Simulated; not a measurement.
# Single-point calculation, with input and output: TaN (part 2 of 2)

Continued. System: TaN (Fm-3m, 2 atoms in the cell). Method: DFT PBEsol+U, scalar-relativistic, plane waves, PAW, Ueff = 7 eV on Ta atom 1 d, spin-polarised; cutoff 420 eV, 7×7×7 k-mesh, Gaussian smearing of 0.05 eV, collinear spins. The structure derives from an entry of the Crystallography Open Database. It belongs to a series of runs on one base structure; here: from atoms, default search.

Geometry of the input (Å; fractional positions):
```
0.0000  2.1790  2.1790
2.1790  0.0000  2.1790
2.1790  2.1790  0.0000
Ta 0.5000  0.5000  0.5000
N  0.0000  0.0000  0.0000
```

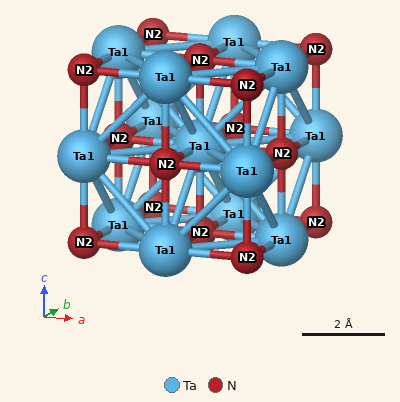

**Figure 1.** The input geometry (ball-and-stick view of the cell 4 times as large as that of the calculation, set on its symmetry axes, seen slightly off an axis; atoms are numbered from 1 in the order of the input). An atom can appear more than once, as a periodic image.

**Log, continued**
```
SCF iter   1: F=—  HF=-10186.496934 eV  |F-HF|=—  |Δ(HF+E_count)|=         —  Δρ=4.22e-2 (↑4.19e-2 ↓4.22e-2)  dr2=7.21e-1  dr2_m=3.67e-3  M=0.014 μB ∫|m|=0.023 μB  ethr=5.56e-6  ⟨swp⟩=1.0  Hψ=14180  notcnv=0
preconditioner: auto → none  [insulator: Δε(μ)=0.059 eV  Ē_g=12.878 eV  σ=0.050 eV  W_gap=0.60  n_scr=8 (ndim 8)  ℏωp=25.8 eV  f_vac=0.000  D(μ)=0.44/eV (n_scr^D=0)  ε∞_Penn≈5.0]
SCF iter   2: F=—  HF=-10187.246145 eV  |F-HF|=—  |Δ(HF+E_count)|=         —  Δρ=9.19e-3 (↑9.12e-3 ↓9.19e-3)  dr2=7.49e-2  dr2_m=9.67e-6  M=0.002 μB ∫|m|=0.012 μB  ethr=5.56e-6  ⟨swp⟩=1.0  Hψ=10534  notcnv=0
SCF iter   3: F=—  HF=-10187.231230 eV  |F-HF|=—  |Δ(HF+E_count)|=   1.49e-2  Δρ=1.60e-3 (↑1.56e-3 ↓1.60e-3)  dr2=2.19e-3  dr2_m=1.61e-6  M=0.002 μB ∫|m|=0.012 μB  ethr=5.56e-6  ⟨swp⟩=1.0  Hψ=5806  notcnv=0
SCF iter   4: F=—  HF=-10187.233148 eV  |F-HF|=—  |Δ(HF+E_count)|=   1.92e-3  Δρ=1.87e-4 (↑1.87e-4 ↓1.57e-4)  dr2=1.34e-5  dr2_m=1.94e-6  M=0.020 μB ∫|m|=0.024 μB  ethr=5.56e-6  ⟨swp⟩=1.0  Hψ=4315  notcnv=0
SCF iter   5: F=—  HF=-10187.235995 eV  |F-HF|=—  |Δ(HF+E_count)|=   2.85e-3  Δρ=1.38e-3 (↑3.00e-4 ↓1.38e-3)  dr2=1.67e-4  dr2_m=1.14e-4  M=0.073 μB ∫|m|=0.143 μB  ethr=7.43e-8  ⟨swp⟩=1.0  Hψ=6705  notcnv=0
SCF iter   6: F=—  HF=-10187.266883 eV  |F-HF|=—  |Δ(HF+E_count)|=   3.09e-2  Δρ=5.44e-4 (↑5.09e-4 ↓5.44e-4)  dr2=8.41e-5  dr2_m=2.52e-5  M=0.004 μB ∫|m|=0.364 μB  ethr=7.43e-8  ⟨swp⟩=1.0  Hψ=7383  notcnv=0
SCF iter   7: F=—  HF=-10187.272474 eV  |F-HF|=—  |Δ(HF+E_count)|=   5.59e-3  Δρ=6.00e-4 (↑4.99e-4 ↓6.00e-4)  dr2=5.40e-5  dr2_m=4.04e-5  M=-0.049 μB ∫|m|=0.518 μB  ethr=7.43e-8  ⟨swp⟩=1.0  Hψ=6919  notcnv=0
SCF iter   8: F=—  HF=-10187.276537 eV  |F-HF|=—  |Δ(HF+E_count)|=   4.06e-3  Δρ=1.79e-4 (↑1.79e-4 ↓1.72e-4)  dr2=1.57e-5  dr2_m=1.60e-6  M=-0.021 μB ∫|m|=0.570 μB  ethr=7.43e-8  ⟨swp⟩=1.0  Hψ=6595  notcnv=0
SCF iter   9: F=—  HF=-10187.276584 eV  |F-HF|=—  |Δ(HF+E_count)|=   4.68e-5  Δρ=5.41e-5 (↑5.41e-5 ↓4.36e-5)  dr2=8.98e-7  dr2_m=1.76e-7  M=-0.007 μB ∫|m|=0.568 μB  ethr=7.43e-8  ⟨swp⟩=1.0  Hψ=5497  notcnv=0
SCF iter  10: F=—  HF=-10187.276588 eV  |F-HF|=—  |Δ(HF+E_count)|=   4.02e-6  Δρ=1.79e-5 (↑1.07e-5 ↓1.79e-5)  dr2=7.25e-8  dr2_m=1.95e-8  M=-0.002 μB ∫|m|=0.568 μB  ethr=5.56e-10  ⟨swp⟩=1.2  Hψ=5302  notcnv=0
SCF iter  11: F=—  HF=-10187.276588 eV  |F-HF|=—  |Δ(HF+E_count)|=   2.90e-7  Δρ=4.21e-6 (↑4.21e-6 ↓1.36e-6)  dr2=2.68e-9  dr2_m=1.03e-9  M=-0.000 μB ∫|m|=0.568 μB  ethr=4.03e-10  ⟨swp⟩=1.0  Hψ=5229  notcnv=0
SCF iter  12: F=-10187.276588 eV  HF=-10187.276588 eV  |F-HF|=5.46e-12  |Δ(HF+E_count)|=   1.03e-8  Δρ=3.62e-7 (↑2.71e-7 ↓3.62e-7)  dr2=2.39e-11  dr2_m=8.09e-12  M=-0.000 μB ∫|m|=0.568 μB  ethr=1.49e-11  ⟨swp⟩=1.0  Hψ=5234  notcnv=0
SCF iter  13: F=-10187.276588 eV  HF=-10187.276588 eV  |F-HF|=5.46e-12  |Δ(HF+E_count)|=  1.82e-12  Δρ=3.63e-7 (↑2.71e-7 ↓3.63e-7)  dr2=2.41e-11  dr2_m=8.15e-12  M=-0.000 μB ∫|m|=0.568 μB  ethr=1.00e-12  ⟨swp⟩=1.0  Hψ=5753  notcnv=0
SCF 3 converged in 13 iterations: F = -10187.276588 eV  dr2 = 2.41e-11
iter 1 solved again at ethr=7.61e-8 eV; its pass at ethr=3.10e-3 eV (dr2=1.37e-5 eV) is discarded
SCF iter   1: F=—  HF=-10187.349398 eV  |F-HF|=—  |Δ(HF+E_count)|=         —  Δρ=1.21e-6 (↑9.56e-7 ↓1.21e-6)  dr2=5.09e-10  dr2_m=5.05e-11  M=0.047 μB ∫|m|=0.604 μB  β_m=0.30  ethr=7.61e-8  ⟨swp⟩=2.9  Hψ=9623  notcnv=0
eigensolver tolerance schedule: the retry pair's looser diagonalisation over-reported the residual by 26941.67 of it (diagonalisation noise at 1.96 of the residual, at the tolerance the schedule requests for it); recorded, not acted on — ethr = c·dr2/N_el stays at c = 1.0e-1
preconditioner: auto → none  [insulator: Δε(μ)=0.126 eV  Ē_g=12.567 eV  σ=0.050 eV  W_gap=0.69  n_scr=8 (ndim 8)  ℏωp=25.8 eV  f_vac=0.000  D(μ)=0.21/eV (n_scr^D=0)  ε∞_Penn≈5.2]
SCF iter   2: F=-10187.349398 eV  HF=-10187.349398 eV  |F-HF|=1.22e-10  |Δ(HF+E_count)|=   2.73e-9  Δρ=7.84e-7 (↑7.60e-7 ↓7.84e-7)  dr2=2.15e-10  dr2_m=2.81e-11  M=0.047 μB ∫|m|=0.604 μB  ethr=2.83e-12  ⟨swp⟩=9.3  Hψ=7107  notcnv=0
SCF 4 converged in 2 iterations: F = -10187.349398 eV  dr2 = 2.15e-10
Symmetry: 4 space group operations
k-points: 100 of 343
Initial wavefunctions: those read from a saved state, or passed on in memory by an earlier step or the calling program
iter 1 solved again at ethr=1.19e-12 eV; its pass at ethr=5.56e-6 eV (dr2=2.15e-10 eV) is discarded
SCF iter   1: F=—  HF=-10187.349398 eV  |F-HF|=—  |Δ(HF+E_count)|=         —  Δρ=7.84e-7 (↑7.60e-7 ↓7.84e-7)  dr2=2.15e-10  dr2_m=2.81e-11  M=0.047 μB ∫|m|=0.604 μB  ethr=1.19e-12  ⟨swp⟩=1.0  Hψ=18743  notcnv=0
SCF iter   2: F=—  HF=-10187.349417 eV  |F-HF|=—  |Δ(HF+E_count)|=   1.85e-5  Δρ=7.98e-5 (↑7.00e-5 ↓7.98e-5)  dr2=5.22e-7  dr2_m=9.07e-7  M=0.047 μB ∫|m|=0.603 μB  ethr=5.56e-6  ⟨swp⟩=1.0  Hψ=13476  notcnv=0
SCF iter   3: F=—  HF=-10187.349428 eV  |F-HF|=—  |Δ(HF+E_count)|=   1.15e-5  Δρ=1.55e-5 (↑1.31e-5 ↓1.55e-5)  dr2=1.11e-7  dr2_m=6.02e-9  M=0.047 μB ∫|m|=0.602 μB  ethr=8.93e-9  ⟨swp⟩=1.0  Hψ=8206  notcnv=0
SCF iter   4: F=-10187.349428 eV  HF=-10187.349428 eV  |F-HF|=1.42e-9  |Δ(HF+E_count)|=   6.06e-8  Δρ=2.17e-6 (↑1.86e-6 ↓2.17e-6)  dr2=2.20e-9  dr2_m=1.40e-10  M=0.047 μB ∫|m|=0.602 μB  ethr=5.56e-10  ⟨swp⟩=1.0  Hψ=7552  notcnv=0
an SCF along what the orbitals of the run's state read of its open shells (or to have them read: on a GPU, or by another smearing), with 44 of the crystal's symmetry operations given up (100 k-points in place of 20), reached no lower state that the run goes on to. This is no proof of a minimum
SCF converged after 2 iterations
Magnetization: 0.0466 μB (9.0233 up, 8.9767 down)
Absolute magnetization: 0.6236 μB (∫|ρ↑−ρ↓|, with the PAW one-centre terms)
Spin contamination: 0.4900 ħ² per cell (⟨S²⟩ above its minimum at these occupations)
Per-site moments (μB) at R_I (Å): [(0.03183986624620783, 0.898838040375), (0.0402341527639976, 0.898838040375)]
Free energy (F): -10187.349398 eV
Harris-Foulkes:  -10187.349398 eV  (|F-HF|=1.22e-10)
Internal energy: -10187.349141 eV  (E = F + TS)
E sigma→0 (E₀):  -10187.349270 eV
Entropy (-TS):   -0.000257 eV (-0.129 meV/atom)
Fermi energy:    21.722361 eV
--- Per-component energies (eV) ---
  E_band       = -36.199190
  E_kinetic    = 505.134114
  E_local      = -569.056871  (includes V_loc(G=0)·N_el)
  E_nonlocal   = 63.425101
  E_hartree    = 192.714271
  E_xc         = -279.096725
  E_vxc        = -283.222798  (∫ρ·V_xc dr)
  E_hubbard    = -1.185781  (on-site DFT+U / exact-exchange correction)
  E_vhub       = -2.371554  (the Hubbard potential's part of the band-sum identity)
  E_paw        = -8396.005708  (= ΣΔE_a)
  E_vpaw       = -135.535622  (= ΣTr[D̂ρ^β])
  E_aug_tail   = 0.000236  (compensation charges beyond the density's cutoff)
  E_ewald      = -1703.519524
  E_core_change = 0.241745  (= ΣΔE_core)
  E_smearing   = -0.000257  (= −TS)
  E_closure    = 0.000000  (closes the sum)
  Σ components = -10187.349398   (vs F -10187.349398, Δ=0.00e0)
DFT+U double counting: amf (around mean field; hamiltonian.hubbard.double_counting)
--- Forces (eV/Å), atoms counted from 1 ---
  atom   1  Ta     0.00000000    -0.00000000     0.00000000
  atom   2  N     -0.00000000     0.00000000    -0.00000000
  max |Σ_I F_I| component: 9.47e-30 eV/Å
--- Stress (GPa, compression-positive) ---
       17.997136      -3.158456      -3.158456
       -3.158456      17.997136      -3.158456
       -3.158456      -3.158456      17.997136
  P = ⅓ Tr σ = 17.9971 GPa (179.971 kbar)
--- Band table (eV; the first three rows and the last of 88) ---
  k-point 0 ↑: bands = ["-47.0862", "-13.3464", "-13.3464", "-13.3417", "3.2383", "16.6797", "18.3523", "18.4146", "18.4146", "21.1186", "21.1186", "22.8479", "22.8479", "24.0200"]
  k-point 1 ↑: bands = ["-47.0732", "-13.5392", "-13.3632", "-13.3608", "3.7451", "16.0246", "16.8773", "17.2580", "18.3136", "21.6026", "21.7402", "24.4612", "24.4940", "25.3203"]
  k-point 2 ↑: bands = ["-47.0404", "-13.9516", "-13.4012", "-13.4004", "4.9966", "13.8272", "15.2730", "15.7390", "19.5371", "22.5465", "23.2712", "27.2735", "27.4161", "27.4528"]
  k-point 43 ↓: bands = ["-46.9789", "-13.9348", "-13.6845", "-13.5850", "6.2750", "12.5024", "14.7369", "14.8262", "22.2054", "22.8486", "24.9017", "27.6561", "29.8320", "30.2929"]
Occupation matrices written to [file]
--- Löwdin populations: 2 sites ---
  site symbol       q [e]    m [muB]
     0     Ta     12.1986     0.0011
     1      N      5.7253     0.0482
  spilling = 0.004232 (of n_electrons = 18.000000)
--- Occupation matrices: 1 shell (run DFT+U table (all-electron-ortho-atomic); ε = 3.34e-4) ---
  Ta0 d_5D: site group Oh (m-3m)
  Ta0 d_5D up     Tr n = 1.9008  λ = 0.238 0.238 0.297 0.297 0.830  [2× xz 0.33 (T2g 1.00) T2g(1.00) | 2× z2 0.50 (Eg 1.00) Eg(1.00) | xz 0.33 (T2g 1.00) T2g(1.00)]
  Ta0 d_5D dn     Tr n = 1.8995  λ = 0.238 0.296 0.296 0.535 0.535  [xz 0.33 (T2g 1.00) T2g(1.00) | 2× z2 0.50 (Eg 1.00) Eg(1.00) | 2× xz 0.33 (T2g 1.00) T2g(1.00)]
  Tr n, λ and their labels are of the run-group-symmetrised matrices; stabiliser: 12 of 96 elements of G0×{1,Θ} (closed), max defect 1.5e-15 at τ = 7.1e-5
```

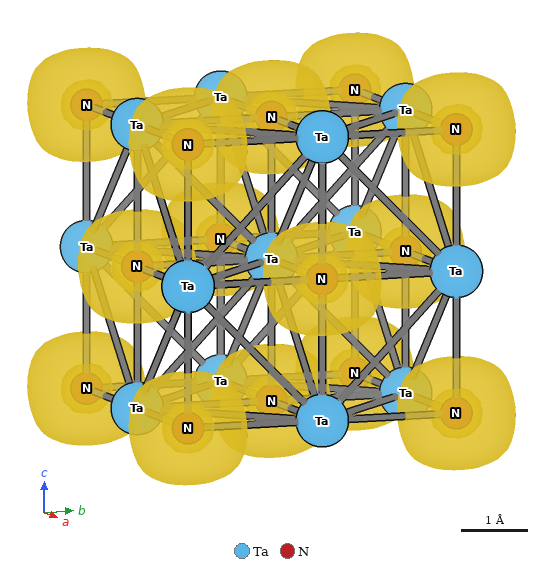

**Figure 2.** Isosurface of the electron localisation function at 0.6 (yellow), seen slightly off an axis. Only the valence region is drawn (cores and ρ < 0.01 e/Å³ removed). Sticks mark near contacts. The outline is the cell set on symmetry axes. Values along some short contacts: Ta–N (2.18 Å): the ELF is about 0.15 at the midpoint; a polar contact without a shared pair, in a metal. Ta–Ta (3.08 Å): the ELF is about 0.20 at the midpoint (no shared electron pair). The fields are those of the smooth PAW valence density.

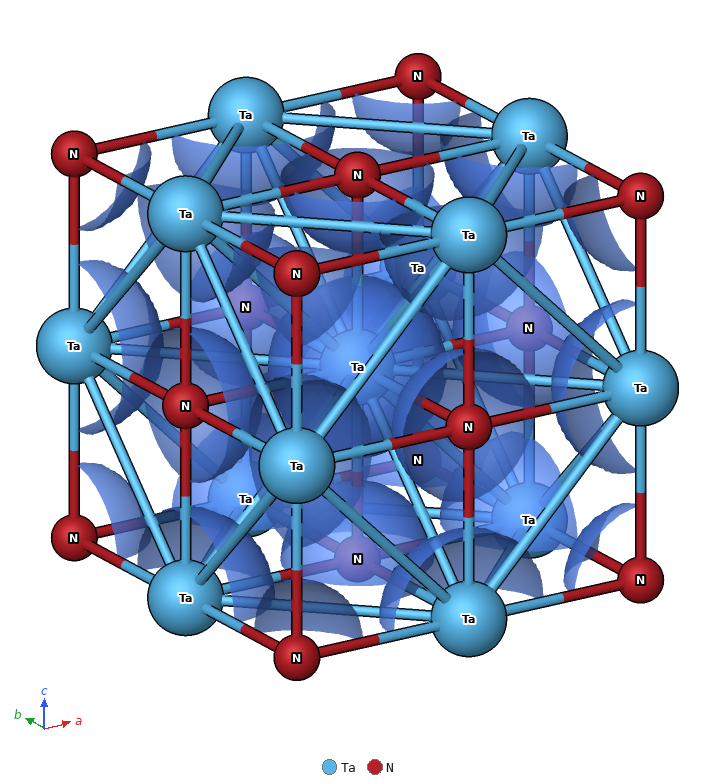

**Figure 3.** Isosurface of the valence electron density at 0.8 e/Å³ (blue), seen at an oblique angle. Sticks mark near contacts. The outline is the cell set on symmetry axes. At this value the density breaks into separate islands; it holds about 70 % of the electrons treated as valence (semicore included). It is pinched off along the Ta–N (2.18 Å) and Ta–Ta (3.08 Å) contacts. On the grid the lowest density along these lines, outside the cores, is 0.56 e/Å³ (Ta–N, 2.18 Å) and 0.24 e/Å³ (Ta–Ta, 3.08 Å).

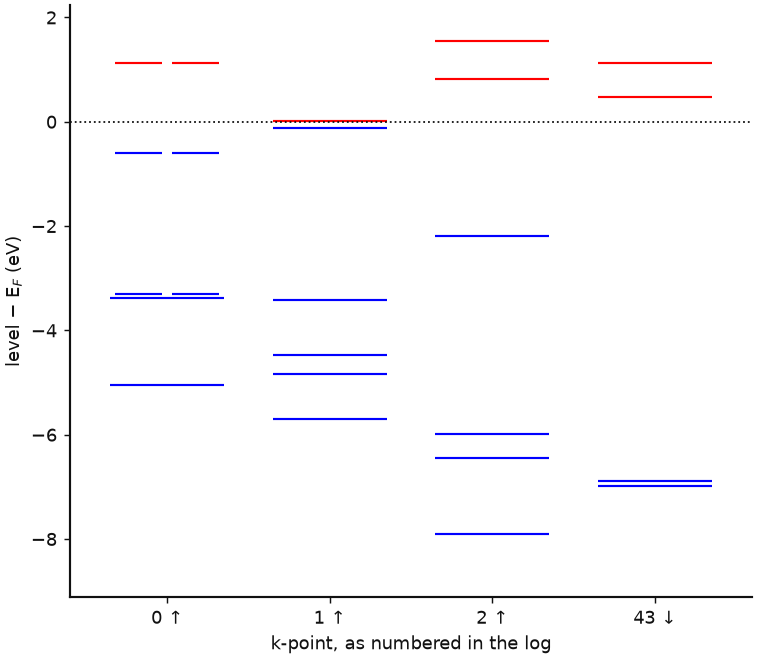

**Figure 4.** Kohn–Sham levels near the Fermi level (dotted) at the few k-points that the log prints; levels within 0.02 eV of each other stand side by side. The system is metallic on the full mesh.

Time and hardware: the run behind this (2 atoms in its input) took 31 s (wall time) on 2 threads of Arm Neoverse V2, with a peak memory of 0.44 GiB. Launch command: `dft run input.yaml --threads 2 --pin off --max-ram 3072MiB --backend cpu --events-out ev --progress --plain --runs-dir out`. The host was shared, so the time is rough. The program was a development build.
